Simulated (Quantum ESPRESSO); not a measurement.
# A series of single points on KTaO3

System: KTaO3 (5 atoms in the cell).
Method: Kohn-Sham DFT of a periodic cell, PBE, SSSP 1.3 efficiency PBE, no spin polarisation (Quantum ESPRESSO 7.5).

The 7 runs differ only in the geometry, by an even scaling of the cell at fixed fractional positions. The structure derives from an entry of the Crystallography Open Database.

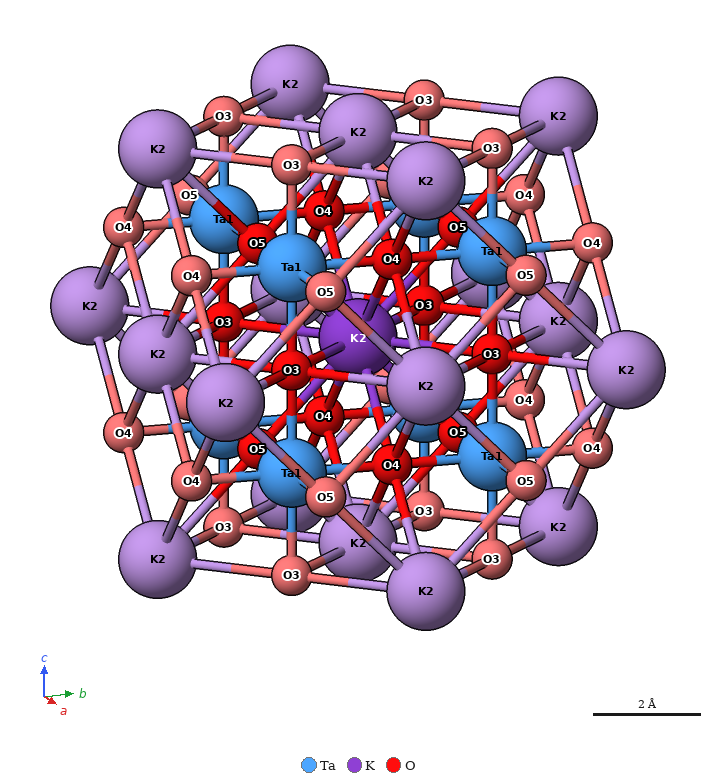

Figure 1. The structure of run 4 (ball-and-stick view of the cell of the calculation, seen slightly off an axis; neighbours outside the cell are drawn fainter; atoms are numbered from 1 in the order of the input).

### Input of run 4
```
&CONTROL
  calculation = 'scf'
  prefix = 'pwscf'
  outdir = './tmp'
  pseudo_dir = './pseudo'
  tprnfor = .true.
  tstress = .true.
  disk_io = 'nowf'
/
&SYSTEM
  ibrav = 0
  nat = 5
  ntyp = 3
  ecutwfc = 60
  ecutrho = 480
  nbnd = 28
  occupations = 'smearing'
  smearing = 'fd'
  degauss = 0.00367493
/
&ELECTRONS
  conv_thr = 1d-09
  electron_maxstep = 120
  mixing_beta = 0.5
/
ATOMIC_SPECIES
Ta   180.9479 Ta_pbe_v1.uspp.F.UPF
K     39.0983 K.pbe-spn-kjpaw_psl.1.0.0.UPF
O     15.9990 O.pbe-n-kjpaw_psl.0.1.UPF
CELL_PARAMETERS angstrom
   3.9883000000    0.0000000000    0.0000000000
   0.0000000000    3.9883000000    0.0000000000
   0.0000000000    0.0000000000    3.9883000000
ATOMIC_POSITIONS crystal
Ta     0.0000000000    0.0000000000    0.0000000000
K      0.5000000000    0.5000000000    0.5000000000
O      0.0000000000    0.0000000000    0.5000000000
O      0.0000000000    0.5000000000    0.0000000000
O      0.5000000000    0.0000000000    0.0000000000
K_POINTS automatic
7 7 7 0 0 0
```

Command:
```bash
OMP_NUM_THREADS=1 pw.x -in pw.in > pw.out
```

Run 5 differs from it as follows:
```diff
-   3.9883000000    0.0000000000    0.0000000000
-   0.0000000000    3.9883000000    0.0000000000
-   0.0000000000    0.0000000000    3.9883000000
+   4.0147133525    0.0000000000    0.0000000000
+   0.0000000000    4.0147133525    0.0000000000
+   0.0000000000    0.0000000000    4.0147133525
```

### Results, with one run withheld

| run | volume per atom (Å³) | free energy per atom, from the lowest run given (meV) | pressure (GPa) | gap on the mesh (eV) |
| --- | --- | --- | --- | --- |
| 1 | 11.927 | 65.33 | 20.33 | 2.41 |
| 2 | 12.180 | 37.11 | 14.75 | 2.36 |
| 3 | 12.434 | 17.26 | 9.73 | 2.32 |
| 4 | 12.688 | 4.96 | 5.23 | 2.27 |
| 5 | 12.942 | ? | ? | ? |
| 6 | 13.196 | 0.00 | −2.44 | 2.18 |
| 7 | 13.449 | 6.02 | −5.70 | 2.13 |

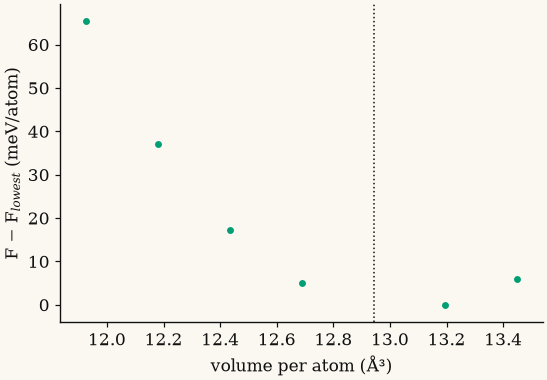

Figure 2. Free energy per atom of the runs given; the dotted line marks run 5.

Estimate the energy of run 5 from the others.

A cubic polynomial in V^(−2/3) (the Birch–Murnaghan form), fitted to the 6 runs given, misses them by at most 0.02 meV per atom. With x = V^(−2/3) − 0.18442 Å⁻², it reads F = 7.2725 + 4222.6 x + 5.4048e+05 x² + 8.4604e+05 x³ (meV per atom). At run 5 it gives −0.56 meV per atom, and the run itself gives −0.56. The slope of the fit gives a pressure −dF/dV of 1.49 GPa there, and the run prints 1.19 GPa. The two needn't agree exactly: the fit is approximate, and the printed stress carries an error of its own. The fit has its minimum at 13.043 Å³ per atom, where V d²F/dV² gives 189 GPa: the bulk modulus at this level, since symmetry fixes the shape and the positions. The gap on the mesh goes, without turning, from 2.41 eV in run 1 to 2.13 eV in run 7; run 5 has 2.22 eV. These are gaps of this functional on this mesh, which can miss the band edges; they aren't the measured gap.

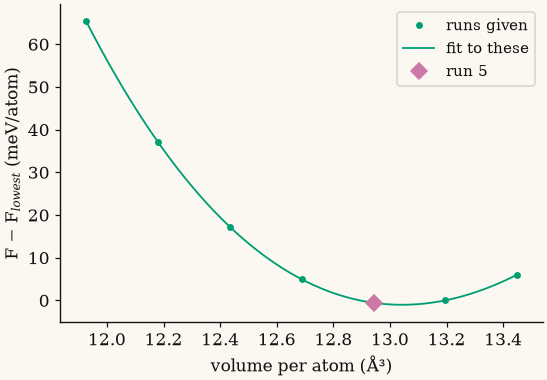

Figure 3. The fit and the withheld run.

### Some lines of the output (run 5)
```
[...]
     total energy              =    -380.43915221 Ry
     total energy              =    -380.43983049 Ry
     total energy              =    -380.44177894 Ry
     total energy              =    -380.44166563 Ry
     total energy              =    -380.44181363 Ry
     total energy              =    -380.44180495 Ry
     total energy              =    -380.44181113 Ry
     total energy              =    -380.44181101 Ry
     total energy              =    -380.44181105 Ry
     the Fermi energy is     9.6632 ev
!    total energy              =    -380.44181105 Ry
     The total energy is F=E-TS. E is the sum of the following terms:
     Computing stress (Cartesian axis) and pressure
          total   stress  (Ry/bohr**3)                   (kbar)     P=       11.91
```

Notes on the run: negative rho. Spin–orbit coupling is left out, which matters for Ta.

Cost: 7 timed runs behind this (PBE single point; inputs of 5 atoms) took 69 to 93 s of wall time each (median 80 s), on one thread of Intel Xeon at 2.7 GHz. The hosts were shared with other jobs.
